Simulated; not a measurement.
Read the following structure.

```
Ge
1.0
     5.90459    0.00000    0.00000
     0.00000    5.90459    0.00000
     0.00000    0.00000    6.99514
Ge
12
Direct
  0.08975 0.08975 0.00000
  0.41025 0.58975 0.75000
  0.91025 0.91025 0.50000
  0.58975 0.41025 0.25000
  0.17236 0.37076 0.25966
  0.12924 0.67236 0.00966
  0.82764 0.62924 0.75966
  0.87076 0.32764 0.50966
  0.67236 0.12924 0.99034
  0.62924 0.82764 0.24034
  0.32764 0.87076 0.49034
  0.37076 0.17236 0.74034
```

Q: Say what kind of structure these coordinates give.

A: The element is germanium. It belongs to space group P4_32_12 (No. 96) and has a primitive tetragonal lattice. The cell holds twelve atoms. The Ge atoms are each bonded to four Ge at 2.48 to 2.51 Å. The bonds build a three-dimensional framework.

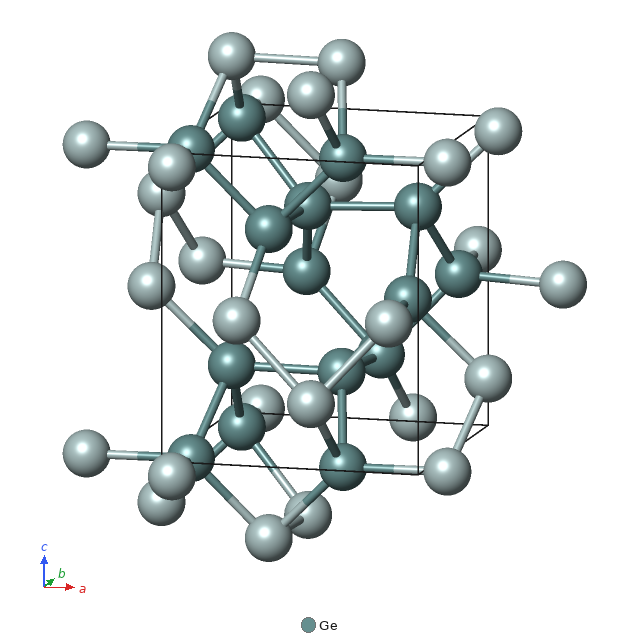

We look at a ball-and-stick model of the crystal slightly off an axis. The frame is the conventional unit cell; atoms at its boundary are shown with their periodic copies. The first bonded neighbours in the surrounding cells are also shown, in fainter colours. Colours: germanium teal.

It goes back to a structure as deposited in the Crystallography Open Database. What is shown is the relaxed result from DFT, PBEsol, plane waves (420 eV) with PAW, scalar-relativistic.

The PBEsol relaxation behind this (12 atoms in its input) took 11 s (wall time) on 4 threads of Intel Xeon Platinum 8375C (Ice Lake), with a peak memory of 0.83 GiB. Launch command: `dft run input.yaml --threads 4 --pin off --max-ram 8192MiB --backend cpu --events-out ev --progress --plain --runs-dir out`. The host was shared, so the time is rough. The program was a development build.
